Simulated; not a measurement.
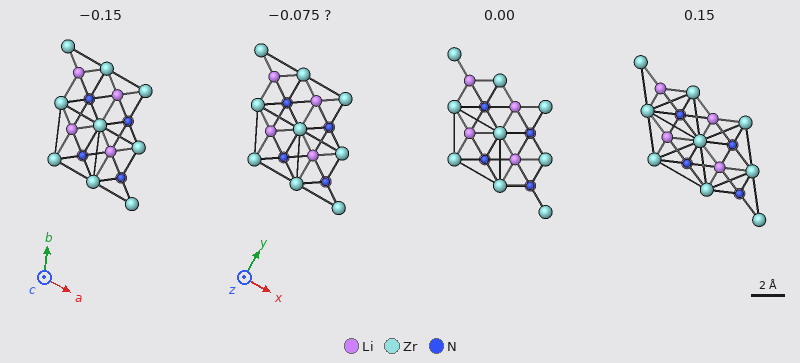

Solid Li2ZrN2 (P-3m1): the cell is strained along x and oppositely along y, with the atoms kept at their fractional coordinates. x, y and z are the Cartesian axes of the input. The picture is a ball-and-stick view of the cell of the calculation, repeated 2 × 2 × 1 with one cell outlined, seen along the c axis.

All numbers below come from an electronic-structure code, DFT PBEsol, scalar-relativistic, plane waves, PAW. Set-up: plane-wave cutoff 420 eV; k-point mesh 9 × 9 × 6; occupations gaussian; smearing width 0.05 eV; no spin polarisation. Energies (free energies at the smearing named) are counted from the cell as listed in its source, which wasn't relaxed.

```tsv
strain	E − E(ref) (meV/atom)
−0.1500	437
−0.1125	242
−0.0750	?
−0.0375	26
0.0000	0
0.0375	25
0.0750	99
0.1125	219
0.1312	296
0.1500	384
```

**Estimate the missing energy from the other rows, and compare with the calculation.**

A straight line between the two neighbours gives 134 meV/atom. A cubic through the four nearest rows (−0.1500, −0.1125, −0.0375, 0.0000) gives, with Lagrange weights, (−0.1667)(437) + (0.6667)(242) + (0.6667)(26) + (−0.1667)(0) = 106 meV/atom. The calculation gives 105 meV/atom, so the cubic is 1 meV/atom too high and the straight line 29 meV/atom too high, as the curve bends upwards here.

The whole profile:

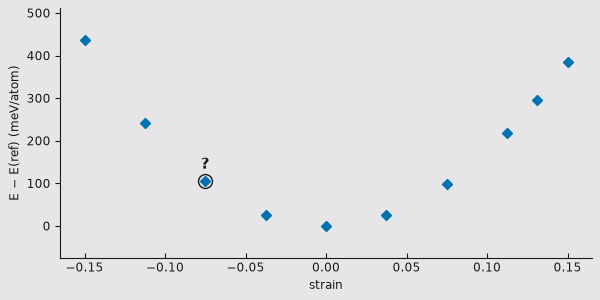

Run times: 10 of the runs behind this (PBEsol single point; inputs of 5 atoms) needed 1.6 to 4.2 s of wall time each (median 3.6 s), on one thread (processor not recorded). Launch command: `dft run input.yaml --threads 1 --pin off --max-ram 1228MiB --backend cpu --events-out ev --progress --plain --runs-dir out`. The program was a development build.
